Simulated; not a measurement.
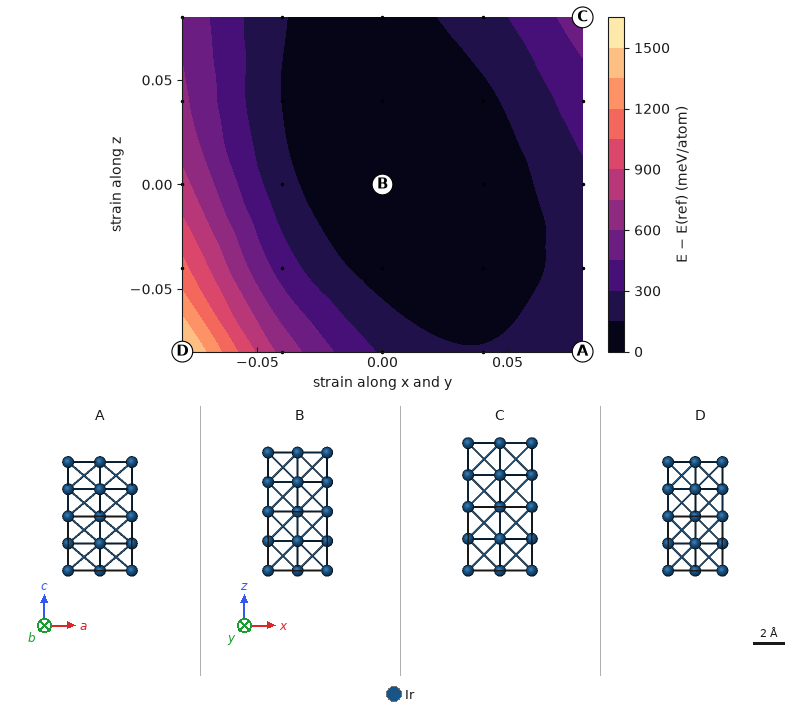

A scan of a crystal of Ir (Fm-3m): the cell is strained equally along x and y and separately along z, with the atoms kept at their fractional coordinates. x, y and z are the Cartesian axes of the input. The map is interpolated between the computed points (dots). The lettered frames are marked on it. The picture is a ball-and-stick view of the conventional cell (4 times the calculation's cell), repeated 1 × 1 × 2 with one cell outlined, seen along the b axis. Lengths and directions refer to the drawn axes.

Theory: DFT PBE, scalar-relativistic, plane waves, PAW. (plane-wave cutoff 420 eV; k-point mesh 22 × 22 × 22; occupations gaussian; smearing width 0.15 eV; no spin polarisation). Energies (free energies at the smearing named) are counted from the cell as listed in its source, which wasn't relaxed.

### Describe the energy landscape.

In pairs of (strain along x and y; strain along z): the lowest computed point lies at (0.000, 0.000) (0 meV/atom), the highest at (−0.080, −0.080) (1561 meV/atom). The valley is tilted: raising the in-plane strain is made harder by raising the strain along z. Over the ranges scanned the energy rises more along the first axis, the in-plane strain. The pressure runs from −41.8 GPa at (0.080, 0.080) to 189.0 GPa at (−0.080, −0.080). The frames lie at A (0.080, −0.080): 243 meV/atom, B (0.000, 0.000): 0 meV/atom, C (0.080, 0.080): 529 meV/atom, D (−0.080, −0.080): 1561 meV/atom.

Timing: 25 of the runs behind this (PBE single point) took 5.1 to 26 s of wall time each (median 17 s), on one thread of Intel Xeon Platinum 8259CL (Skylake/Cascade Lake) or Intel Xeon at 2.5 GHz (Skylake/Cascade Lake). Launch command: `dft run input.yaml --threads 1 --pin off --max-ram 2560MiB --backend cpu --events-out ev --progress --plain --runs-dir out`. The hosts were shared, so the times are rough. The program was a development build.
